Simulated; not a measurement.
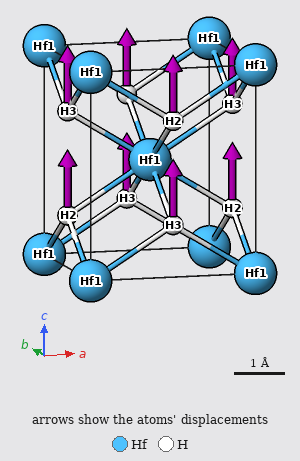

One vibrational mode of crystalline HfH2 at the zone centre. The purple arrows are the displacements of the atoms (eigenvector over the root of the mass), of arbitrary overall length and sign. A ball-and-stick model of the conventional cell (2 times the calculation's cell), seen slightly off an axis. Lengths and directions refer to the drawn axes.

Level of theory: DFT PBEsol, scalar-relativistic, plane waves, PAW.

Input
```yaml
crystal:
  lattice:
    - [-1.7279355577, 1.7279355577, 2.1325904506]
    - [1.7279355577, -1.7279355577, 2.1325904506]
    - [1.7279355577, 1.7279355577, -2.1325904506]
  atoms:
    - { symbol: Hf, position: [0.0, 0.0, 0.0] }
    - { symbol: H, position: [0.75, 0.25, 0.5] }
    - { symbol: H, position: [0.25, 0.75, 0.5] }
basis:
  ecutwfc: 420
kpoints:
  mp_grid: { grid: [16, 16, 16] }
hamiltonian:
  xc: pbesol
scf:
  occupations: { method: fermi_dirac, width: 0.15 }
output:
  eigenvalues: true
phonons:
  method: dfpt
  eigenvectors: true
```

Command:
```bash
dft run input.yaml --threads 1 --pin off --max-ram 3072MiB --backend cpu --events-out ev --progress --plain --runs-dir out
```

The frequencies depend somewhat on the k-mesh and the smearing.

What mode is this, and where does it lie in the spectrum?

This is the A₂u mode at 142.2 meV, optical level 2 of 4, counted from below, infrared-active by symmetry. The Hf atoms hardly move; the H sublattice moves as a whole against them, along c; the kinetic energy is shared as H 99 %, Hf 1 %. In this calculation the crystal has no gap, so free carriers would screen its infrared response.

Run time: a run of the PBEsol phonon calculation behind this needed 64 s of wall time on one thread of Intel Xeon 6975P-C (Granite Rapids), with a peak memory of 1.2 GiB. The host was shared with other jobs. The program was a development build.
